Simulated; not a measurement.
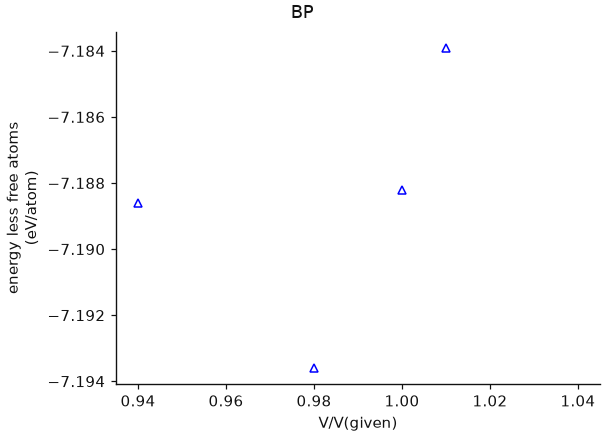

The plot gives the computed energy less free atoms against V/V(given) for BP, space group F-43m (No. 216).

Cell as given: a = 3.209 Å, b = 3.209 Å, c = 3.209 Å, α = 60.00°, β = 60.00°, γ = 60.00°; 2 atoms.

Method: periodic Kohn-Sham DFT of a crystal at fixed atoms, scaled to the stated factor times the given cell, energy less spherical unpolarised free atoms. Level: LDA.

```json
{"setting": "method", "value": "all-electron LAPW"}
{"setting": "relativity", "value": "scalar"}
{"setting": "k mesh", "value": "12×12×12"}
{"setting": "occupations", "value": "Fermi–Dirac"}
{"setting": "smearing width", "value": "0.08 eV"}
{"setting": "basis error target", "value": "0.5 (meV/atom)"}
{"setting": "nucleus", "value": "Gaussian"}
```

V(given) is 11.68 Å³/atom.

The point at V/V(given) 1.04 is left out of the plot. What does the calculation give there?

```tsv
V/V(given)	energy less free atoms (eV/atom)
1.04	-7.1644
```

Cost: 5 timed runs behind this (inputs of 2 atoms) took 11 to 13 s of wall time each (median 11 s), on one thread of Arm Neoverse V1. The hosts were shared, so the times are rough. The program was a development build.
